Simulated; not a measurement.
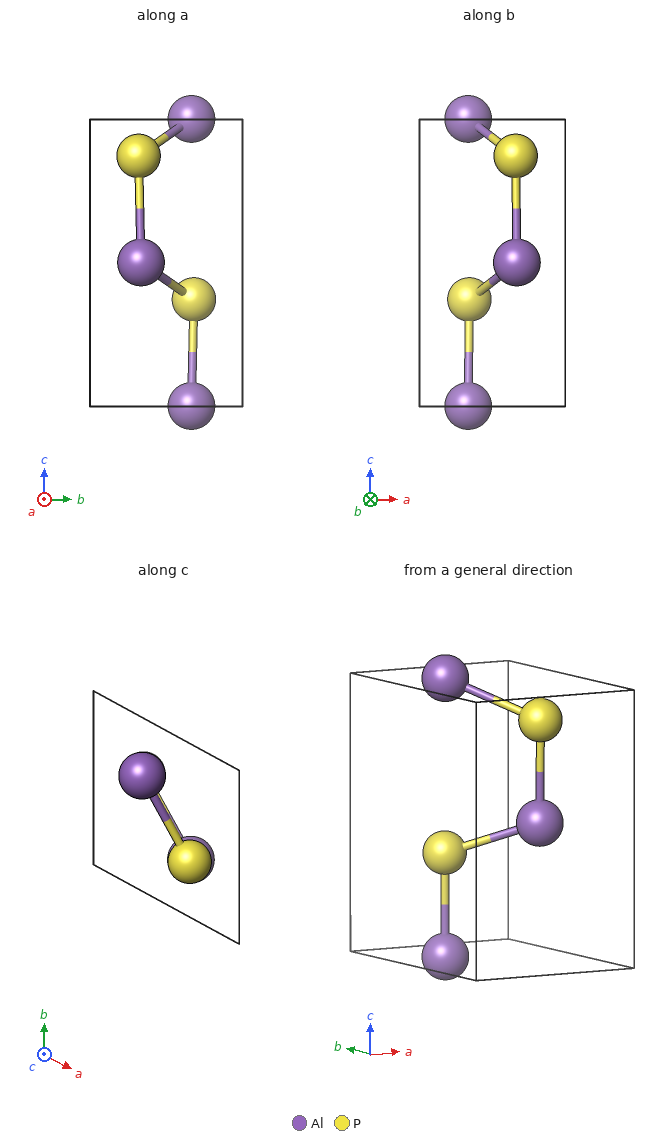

Ball-and-stick drawing of the structure, looking along the a axis, along the b axis, along the c axis and from a general direction. The unit cell is outlined; an atom on or near a face, edge or corner is repeated at each equivalent position.

Cell dimensions are a = 3.713 Å, b = 3.889 Å, c = 6.427 Å, α = 90.00°, β = 90.00°, γ = 118.60°.

Q: Count the atoms and give the formula.

A: AlP. The cell holds 2 Al, 2 P, counting shared atoms by their share.

Q: What is the topology of the bonding, in broad terms?

A: The bonds build a three-dimensional framework.

Q: What structure would it have without the distortion?

A: Strictly the space group is Cmc2_1 (No. 36, within 0.01 Å). It is a distorted form of a primitive hexagonal structure, space group P6_3mc (No. 186) within 0.45 Å: wurtzite.

The initial geometry was a structure listed in the Materials Project. The cell was then strained or its atoms displaced on purpose. It was run through an electronic-structure code as a DFT input.

The run behind this (4 atoms in its input, 2 SCF iterations) took 39 s (wall time) on one thread of Arm Neoverse V1, with a peak memory of 0.42 GiB. The host was shared with other jobs. The program was a development build.
